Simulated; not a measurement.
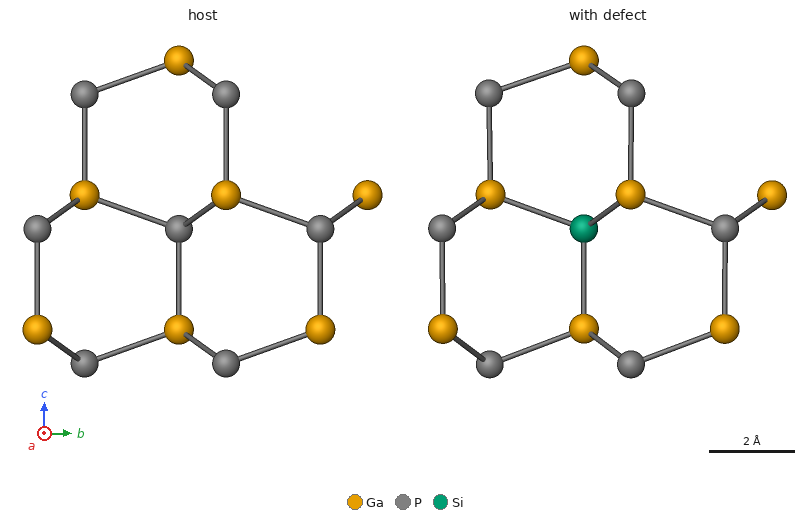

Left: perfect GaP. Right: the same region with one point defect, after relaxing the atoms in a supercell of 36 sites. The picture is a ball-and-stick view of the atoms within 4.6 Å of one point, in a slice 4.2 Å thick across the line of sight, seen along the a axis.

These are results of DFT PBE, scalar-relativistic, plane waves, PAW, not measurements. Settings: plane-wave cutoff 420 eV; k-point mesh 2 × 2 × 2; occupations gaussian; smearing width 0.01 eV; mesh shifted by (0.5, 0.5, 0.5); no spin polarisation. The cell is small and the k-mesh coarse, so the numbers are rough. A uniform background neutralises the charged cell. The axes drawn are those of the host's conventional cell.

Q: Which defect is it?

A: A phosphorus atom is replaced by silicon.

The charge state of the cell is −1.

Q: How does the lattice respond?

A: In the host the P atom has 4 Ga at 2.38 to 2.39 Å; the Si atom ends with 4 Ga at 2.36 to 2.38 Å. Of the host's atoms, a phosphorus atom moves furthest from its site, by 0.03 Å.

Wall time of the runs with 36 atoms in the input, where recorded: PBE single point, 12 s on 4 threads of Arm Neoverse V1; PBE relaxation, 92 s on 4 threads of Intel Xeon Platinum 8259CL (Skylake/Cascade Lake). The times give a sense of scale, and aren't a controlled comparison. The machines were shared with other jobs. The program was a development build.
